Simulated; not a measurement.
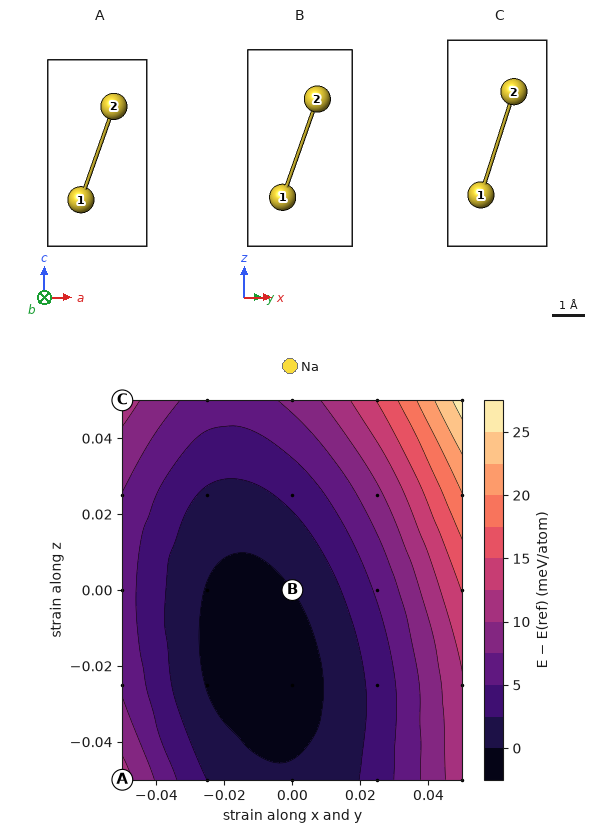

A scan of crystalline Na (P6_3/mmc): the cell is strained equally along x and y and separately along z, with the atoms kept at their fractional coordinates. x, y and z are the Cartesian axes of the input. The map is interpolated between the computed points (dots). The lettered frames are marked on it. The picture is a ball-and-stick view of the cell of the calculation, repeated 1 × 2 × 1 with one cell outlined, seen along the b axis.

The calculation used DFT PBEsol, scalar-relativistic, plane waves, PAW. Settings: plane-wave cutoff 420 eV; k-point mesh 12 × 12 × 8; occupations gaussian; smearing width 0.15 eV; no spin polarisation. Energies (free energies at the smearing named) are counted from the cell as listed in its source, which wasn't relaxed.

### What does the map show?

In pairs of (strain along x and y; strain along z): the lowest computed point lies at (0.000, −0.025) (−1.0 meV/atom), the highest at (0.050, 0.050) (26.3 meV/atom). The valley is tilted: raising the in-plane strain is made harder by raising the strain along z. Over the ranges scanned the energy rises more along the first axis, the in-plane strain. The pressure runs from −1.0 GPa at (0.050, 0.050) to 1.1 GPa at (−0.050, −0.050). The frames lie at A (−0.050, −0.050): 11.1 meV/atom, B (0.000, 0.000): 0.0 meV/atom, C (−0.050, 0.050): 11.0 meV/atom.

The computed points:

Rows: strain along x and y; columns: strain along z; values in meV/atom.

```tsv
	−0.050	−0.025	0.000	0.025	0.050
−0.050	11.1	7.2	6.1	7.4	11.0
−0.025	2.5	−0.1	−0.1	2.1	6.4
0.000	0.3	−1.0	0.0	3.2	8.2
0.025	3.7	3.4	5.4	9.4	15.1
0.050	11.7	12.3	15.2	19.9	26.3
```

Run times: 25 of the runs behind this (PBEsol single point; inputs of 2 atoms) took 2.8 to 5.4 s of wall time each (median 3.4 s), on one thread of Arm Neoverse V1 or Arm Neoverse V2. Launch command: `dft run input.yaml --threads 1 --pin off --max-ram 2560MiB --backend cpu --events-out ev --progress --plain --runs-dir out`. The hosts were shared with other jobs. The program was a development build.
